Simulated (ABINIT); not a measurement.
## Positron calculation, with input and output: LaRu₂As₂ (part 1 of 2)

System: LaRu₂As₂ (5 atoms in the cell).
Method: Kohn-Sham DFT of a periodic cell, PBEsol, JTH PAW PBE v2.0, no spin polarisation (ABINIT 10.8.3).

The structure derives from a Materials Project entry.

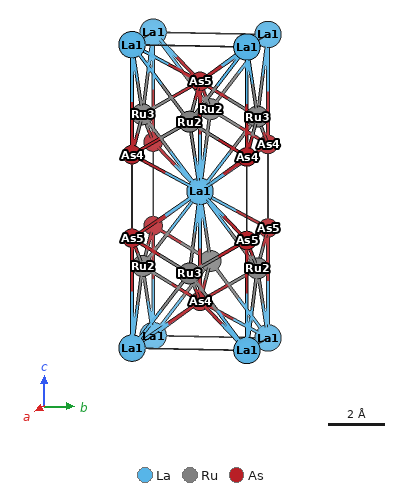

**Figure 1.** The structure as given in the input (ball-and-stick view of the cell 2 times as large as that of the calculation, set on its symmetry axes, seen slightly off an axis; atoms are numbered from 1 in the order of the input). An atom can appear more than once, as a periodic image.

Results in brief:

| quantity | value |
| --- | --- |
| outcome | converged |
| space group (tolerance 0.01 Å) | I4/mmm (139) |
| electrons treated | 73 |
| free energy | −12278.4764 eV |
| positron lifetime (one of the program's estimates) | 153.6 ps |
| Fermi energy | 8.856 eV |
| gap on the k-point mesh | none (metallic) |
| pressure | −3.26 GPa |
| largest force (length of the vector) | 0.132 eV/Å |
| hardware | 1 thread of Arm Neoverse V1, 24 GiB of memory available, shared host |
| wall time | 5.7 min |
| peak memory | 0.23 GiB |

Remarks:

Points of doubt noted for this run: PAW basis incomplete for positron.

Input file:
```
# Datasets
ndtset 2

# Pseudopotentials
pp_dirpath "./"
pseudos "La.GGA_PBE-JTH.xml, Ru.GGA_PBE-JTH.xml, As.GGA_PBE-JTH.xml"

# Structure
acell 11.7396027639 11.7396027639 11.7396027639
rprim
    -0.3364821559     0.3364821559     0.8795223235
     0.3364821559    -0.3364821559     0.8795223235
     0.3364821559     0.3364821559    -0.8795223235
ntypat 3
znucl 57 44 33
natom 5
typat 1 2 2 3 3
xred
            0.0            0.0            0.0
            1/4            3/4            1/2
            3/4            1/4            1/2
   0.6376932900   0.6376932900            0.0
   0.3623067100   0.3623067100            0.0

# Plane-wave basis
ecut 408.170794 eV
pawecutdg 30.0

# Exchange and correlation
ixc -116133

# SCF cycle
nstep 80

# Output
iomode 3
prteig 0
prtebands 0
prtwf 0

# Dataset 1: electrons
kptopt1 1
ngkpt1 6 6 6
nshiftk1 1
shiftk1 0.0 0.0 0.0
nband1 47
occopt1 3
tsmear1 0.00367493
tolvrs1 1.0e-10
prtden1 1

# Dataset 2: positron in the electrons' density
positron2 1
ixcpositron2 11
getden2 1
kptopt2 0
nkpt2 1
kpt2 0.0 0.0 0.0
nband2 1
occopt2 2
occ2 1.0
posocc2 1.0
toldfe2 1.0e-7
nline2 10
nnsclo2 2
optforces2 0
optstress2 0
prtden2 0
```

Launched with:
```bash
abinit run.abi > log 2>&1
```

Output:
```
.Version 10.8.3 of ABINIT
 DATASET    1 : space group I4/m m m (#139); Bravais tI (body-center tetrag.)
================================================================================
 Values of the parameters that define the memory need for DATASET  1.
     intxc =       0    ionmov =       0      iscf =      17    lmnmax =      32
     lnmax =       8     mgfft =      45  mpssoang =       4    mqgrid =    3001
     natom =       5  nloc_mem =       2    nspden =       1   nspinor =       1
    nsppol =       1      nsym =      16    n1xccc =       1    ntypat =       3
    occopt =       3   xclevel =       2
       mpw =        1804          nfft =       91125          nkpt =          30
 PAW method is used; the additional fine FFT grid is defined by:
   mgfftf=        60    nfftf =    216000
================================================================================
================================================================================

 DATASET    2 : space group I4/m m m (#139); Bravais tI (body-center tetrag.)
================================================================================
 Values of the parameters that define the memory need for DATASET  2.
     intxc =       0    ionmov =       0      iscf =      17    lmnmax =      32
     lnmax =       8     mgfft =      45  mpssoang =       4    mqgrid =    3001
     natom =       5  nloc_mem =       2    nspden =       1   nspinor =       1
    nsppol =       1      nsym =      16    n1xccc =       1    ntypat =       3
    occopt =       2   xclevel =       2
       mpw =         892          nfft =       91125          nkpt =           1
 PAW method is used; the additional fine FFT grid is defined by:
   mgfftf=        60    nfftf =    216000
================================================================================
================================================================================

--------------------------------------------------------------------------------
------------- Echo of variables that govern the present computation ------------
--------------------------------------------------------------------------------
 -outvars: echo values of preprocessed input variables --------
            acell      1.1739602764E+01  1.1739602764E+01  1.1739602764E+01 Bohr
              amu      1.38905500E+02  1.01070000E+02  7.49215900E+01
             ecut      1.50000000E+01 Hartree
           getden1          0
           getden2          1
              ixc     -116133
      ixcpositron1          1
      ixcpositron2         11
           jdtset        1    2
           kptopt1          1
           kptopt2          0
         kptrlatt        6    0    0      0    6    0      0    0    6
          kptrlen1     4.74020022E+01
          kptrlen2     3.00000000E+01
            natom           5
            nband1         47
            nband2          1
           ndtset           2
            ngfft          45      45      45
          ngfftdg          60      60      60
             nkpt1         30
             nkpt2          1
            nline1          4
            nline2         10
           nnsclo1          0
           nnsclo2          2
            nstep          80
             nsym          16
           ntypat           3
           occopt1          3
           occopt2          2
        optforces1          2
        optforces2          0
        optstress1          1
        optstress2          0
        pawecutdg      3.00000000E+01 Hartree
         positron1          0
         positron2          1
           prtden1          1
           prtden2          0
        prtebands           0
           prteig           0
            prtwf           0
            rprim     -3.3648215590E-01  3.3648215590E-01  8.7952232350E-01
                       3.3648215590E-01 -3.3648215590E-01  8.7952232350E-01
                       3.3648215590E-01  3.3648215590E-01 -8.7952232350E-01
           shiftk1     0.00000000E+00  0.00000000E+00  0.00000000E+00
           shiftk2     5.00000000E-01  5.00000000E-01  5.00000000E-01
          spgroup         139
           toldfe1     0.00000000E+00 Hartree
           toldfe2     1.00000000E-07 Hartree
           tolvrs1     1.00000000E-10
           tolvrs2     0.00000000E+00
           tsmear1     3.67493000E-03 Hartree
           tsmear2     1.00000000E-02 Hartree
            typat      1  2  2  3  3
           useylm           1
           xangst      0.0000000000E+00  0.0000000000E+00  0.0000000000E+00
                       2.0903382735E+00 -1.1750094465E-16  2.7319415651E+00
                       0.0000000000E+00  2.0903382735E+00  2.7319415651E+00
                      -3.5630437592E-16  3.2975982195E-16  6.9685632188E+00
                      -1.5547544937E-17  4.6620384580E-19  3.9592030414E+00
            xcart      0.0000000000E+00  0.0000000000E+00  0.0000000000E+00
                       3.9501668474E+00 -2.2204460493E-16  5.1626213499E+00
                       0.0000000000E+00  3.9501668474E+00  5.1626213499E+00
                      -6.7331768795E-16  6.2315575081E-16  1.3168675975E+01
                      -2.9380601860E-17  8.8099758740E-19  7.4818094251E+00
             xred      0.0000000000E+00  0.0000000000E+00  0.0000000000E+00
                       2.5000000000E-01  7.5000000000E-01  5.0000000000E-01
                       7.5000000000E-01  2.5000000000E-01  5.0000000000E-01
                       6.3769329000E-01  6.3769329000E-01 -6.3493441009E-18
                       3.6230671000E-01  3.6230671000E-01 -3.6073924690E-18
            znucl       57.00000   44.00000   33.00000

================================================================================

 chkinp: Checking input parameters for consistency, jdtset=   1.

 chkinp: Checking input parameters for consistency, jdtset=   2.

================================================================================
== DATASET  1 ==================================================================

--- !DatasetInfo
iteration_state: {dtset: 1, }
dimensions: {natom: 5, nkpt: 30, mband: 47, nsppol: 1, nspinor: 1, nspden: 1, mpw: 1804, }
cutoff_energies: {ecut:  15.0, pawecutdg:  30.0, }
electrons: {nelect:   7.30000000E+01, charge:   0.00000000E+00, occopt:   3.00000000E+00, tsmear:   3.67493000E-03, }
meta: {optdriver: 0, ionmov: 0, optcell: 0, iscf: 17, paral_kgb: 0, }
...

 Real(R)+Recip(G) space primitive vectors, cartesian coordinates (Bohr,Bohr^-1):
 R(1)= -3.9501668  3.9501668 10.3252427  G(1)=  0.0000000  0.1265769  0.0484250
 R(2)=  3.9501668 -3.9501668 10.3252427  G(2)=  0.1265769  0.0000000  0.0484250
 R(3)=  3.9501668  3.9501668-10.3252427  G(3)=  0.1265769  0.1265769  0.0000000
 Unit cell volume ucvol=  6.4445284E+02 bohr^3
 Angles (23,13,12)=  1.40674615E+02  1.40674615E+02  5.68304096E+01 degrees

 Coarse grid specifications (used for wave-functions):

 getcut: wavevector=  0.0000  0.0000  0.0000  ngfft=  45  45  45
         ecut(hartree)=     15.000   => boxcut(ratio)=   2.14976

 Fine grid specifications (used for densities):

 getcut: wavevector=  0.0000  0.0000  0.0000  ngfft=  60  60  60
         ecut(hartree)=     30.000   => boxcut(ratio)=   2.07315

--- Pseudopotential description ------------------------------------------------
- pspini: atom type   1  psp file is ./La.GGA_PBE-JTH.xml
 Pseudopotential format is: paw10
 basis_size (lnmax)=  8 (lmn_size= 32), orbitals=   0   0   1   1   2   2   3   3
 Spheres core radius: rc_sph= 2.51647158
 Shapefunction is SIN type: shapef(r)=[sin(pi*r/rshp)/(pi*r/rshp)]**2
 Radius for shape functions =  1.95079210
 Compensation charge density is not taken into account in XC energy/potential

- pspini: atom type   2  psp file is ./Ru.GGA_PBE-JTH.xml
 Pseudopotential format is: paw10
 basis_size (lnmax)=  6 (lmn_size= 18), orbitals=   0   0   1   1   2   2
 Spheres core radius: rc_sph= 2.21046734
 Shapefunction is SIN type: shapef(r)=[sin(pi*r/rshp)/(pi*r/rshp)]**2
 Radius for shape functions =  2.00219127
 Compensation charge density is not taken into account in XC energy/potential

- pspini: atom type   3  psp file is ./As.GGA_PBE-JTH.xml
 Pseudopotential format is: paw10
 basis_size (lnmax)=  6 (lmn_size= 18), orbitals=   0   0   1   1   2   2
 Spheres core radius: rc_sph= 2.10391912
 Shapefunction is BESSEL type: shapef(r,l)=aa(1,l)*jl(q(1,l)*r)+aa(2,l)*jl(q(2,l)*r)
 Radius for shape functions =  1.70360438
 Compensation charge density is not taken into account in XC energy/potential

   1.27558749E+04                                ecore*ucvol(ha*bohr**3)
--------------------------------------------------------------------------------

================================================================================

--- !BeginCycle
iteration_state: {dtset: 1, }
solver: {iscf: 17, nstep: 80, nline: 4, wfoptalg: 10, }
tolerances: {tolvrs: 1.00E-10, }
...

     iter   Etot(hartree)      deltaE(h)  residm     nres2
 ETOT  1  -447.69620492675    -4.477E+02 3.290E+00 1.984E+02
 ETOT  2  -452.36100084325    -4.665E+00 5.216E-01 2.678E+02
 ETOT  3  -451.51297565265     8.480E-01 1.158E-01 5.060E+01
 ETOT  4  -451.42452886645     8.845E-02 4.415E-02 2.752E+01
 ETOT  5  -451.32085943552     1.037E-01 2.117E-02 1.384E+01
 ETOT  6  -451.24712213606     7.374E-02 4.798E-02 3.823E+00
 ETOT  7  -451.22393864550     2.318E-02 1.869E-01 7.131E-02
 ETOT  8  -451.22578564366    -1.847E-03 1.224E-01 6.667E-02
 ETOT  9  -451.22571025452     7.539E-05 1.686E-01 9.856E-03
 ETOT 10  -451.22570555315     4.701E-06 6.421E-02 6.392E-03
 ETOT 11  -451.22568431178     2.124E-05 1.506E-02 1.026E-03
 ETOT 12  -451.22568414953     1.623E-07 9.619E-03 1.706E-04
 ETOT 13  -451.22568449201    -3.425E-07 1.335E-02 4.475E-05
 ETOT 14  -451.22568426129     2.307E-07 2.097E-02 5.102E-06
 ETOT 15  -451.22568426995    -8.661E-09 1.448E-02 4.678E-07
 ETOT 16  -451.22568427378    -3.824E-09 9.402E-03 2.082E-07
 ETOT 17  -451.22568427355     2.307E-10 4.878E-03 4.453E-08
 ETOT 18  -451.22568427354     6.082E-12 1.117E-02 1.157E-08
 ETOT 19  -451.22568427354    -8.527E-13 7.004E-04 1.971E-09
 ETOT 20  -451.22568427353     9.436E-12 1.886E-03 1.416E-10
 ETOT 21  -451.22568427354    -2.331E-12 8.828E-04 4.580E-12

 At SCF step   21       nres2   =  4.58E-12 < tolvrs=  1.00E-10 =>converged.

 Cartesian components of stress tensor (hartree/bohr^3)
  sigma(1 1)=  1.12712993E-04  sigma(3 2)=  0.00000000E+00
  sigma(2 2)=  1.12712993E-04  sigma(3 1)=  0.00000000E+00
  sigma(3 3)=  1.07408086E-04  sigma(2 1)=  0.00000000E+00

--- !ResultsGS
iteration_state: {dtset: 1, }
comment   : Summary of ground state results
lattice_vectors:
- [ -3.9501668,   3.9501668,  10.3252427, ]
- [  3.9501668,  -3.9501668,  10.3252427, ]
- [  3.9501668,   3.9501668, -10.3252427, ]
lattice_lengths: [  11.73960,   11.73960,   11.73960, ]
lattice_angles: [140.675, 140.675,  56.830, ] # degrees, (23, 13, 12)
lattice_volume:   6.4445284E+02
convergence: {deltae: -2.331E-12, res2:  4.580E-12, residm:  8.828E-04, diffor: null, }
etotal    :  -4.51225684E+02
entropy   :   0.00000000E+00
fermie    :   3.25444528E-01
cartesian_stress_tensor: # hartree/bohr^3
- [  1.12712993E-04,   0.00000000E+00,   0.00000000E+00, ]
- [  0.00000000E+00,   1.12712993E-04,   0.00000000E+00, ]
- [  0.00000000E+00,   0.00000000E+00,   1.07408086E-04, ]
pressure_GPa:  -3.2641E+00
xred      :
- [  0.0000E+00,   0.0000E+00,   0.0000E+00, La]
- [  2.5000E-01,   7.5000E-01,   5.0000E-01, Ru]
- [  7.5000E-01,   2.5000E-01,   5.0000E-01, Ru]
- [  6.3769E-01,   6.3769E-01,  -6.3493E-18, As]
- [  3.6231E-01,   3.6231E-01,  -3.6074E-18, As]
cartesian_forces: # hartree/bohr
- [  1.74566564E-19,   8.78303901E-20,  -0.00000000E+00, ]
- [  1.74566564E-19,   8.78303901E-20,   7.64011974E-31, ]
- [  1.74566564E-19,   8.78303901E-20,  -3.05604789E-31, ]
- [ -8.10428636E-19,  -2.98030723E-20,  -2.56648566E-03, ]
- [  2.86728945E-19,  -2.33688098E-19,   2.56648566E-03, ]
force_length_stats: {min:   1.95416639E-19, max:   2.56648566E-03, mean:   1.02659426E-03, }
...

 Integrated electronic density in atomic spheres:
 ------------------------------------------------
 Atom  Sphere_radius  Integrated_density
    1        2.51647          7.88680038
    2        2.21047         13.78460324
    3        2.21047         13.78460324
    4        2.10392         12.74164140
    5        2.10392         12.74164140

================================================================================

 ----iterations are completed or convergence reached----

 Mean square residual over all n,k,spin=   12.120E-07; max=  88.283E-05
 reduced coordinates (array xred) for    5 atoms
       0.000000000000      0.000000000000      0.000000000000
       0.250000000000      0.750000000000      0.500000000000
       0.750000000000      0.250000000000      0.500000000000
       0.637693290000      0.637693290000     -0.000000000000
       0.362306710000      0.362306710000     -0.000000000000
 rms dE/dt=  1.6760E-02; max dE/dt=  2.6500E-02; dE/dt below (all hartree)
    1       0.000000000000      0.000000000000      0.000000000000
    2      -0.000000000000      0.000000000000     -0.000000000000
    3       0.000000000000      0.000000000000     -0.000000000000
    4       0.026499587291      0.026499587291     -0.026499587291
    5      -0.026499587291     -0.026499587291      0.026499587291
```
